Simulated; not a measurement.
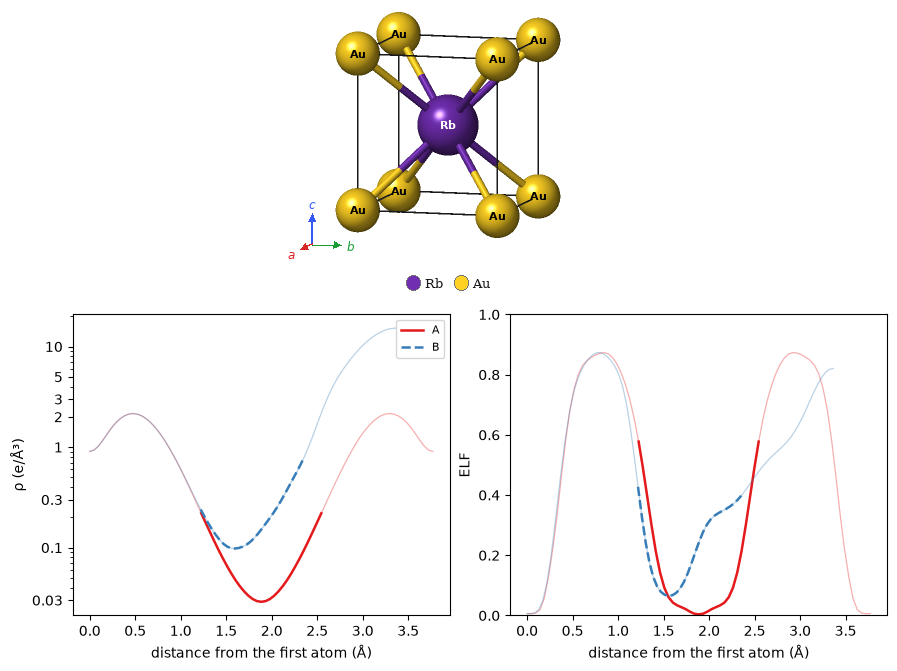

Figure 1: RbAu. Valence charge density (pseudo) and electron localisation function along straight lines between neighbouring atoms. Thin, pale parts lie inside the atomic spheres. The structure is drawn too.

Space group P4/mmm; changed on purpose from its base cell (strain -0.080 along x and y, +0.000 along z, atoms carried along).

Computed with DFT LDA, scalar-relativistic, plane waves, PAW.

The density is the valence pseudo-density of a PAW calculation; it isn't the true density close to the nuclei.

Q: Which curve belongs to which contact (Rb–Au and Rb–Rb)? The first atom named is at distance zero.

A: Curve A: Rb–Rb (3.77 Å): ρ is about 0.03 e/Å³ halfway; the ELF is about 0 at the midpoint: no shared electron pair shows on this line. Curve B: Rb–Au (3.36 Å): ρ at the midpoint is about 0.1 e/Å³; the ELF is about 0.10 at the midpoint: no shared electron pair shows on this line.

Time and hardware: the LDA single point behind this (2 atoms in its input) needed 4 s (wall time) on one thread of Arm Neoverse V2, with a peak memory of 0.34 GiB. The host was shared, so the time is rough. The program was a development build.
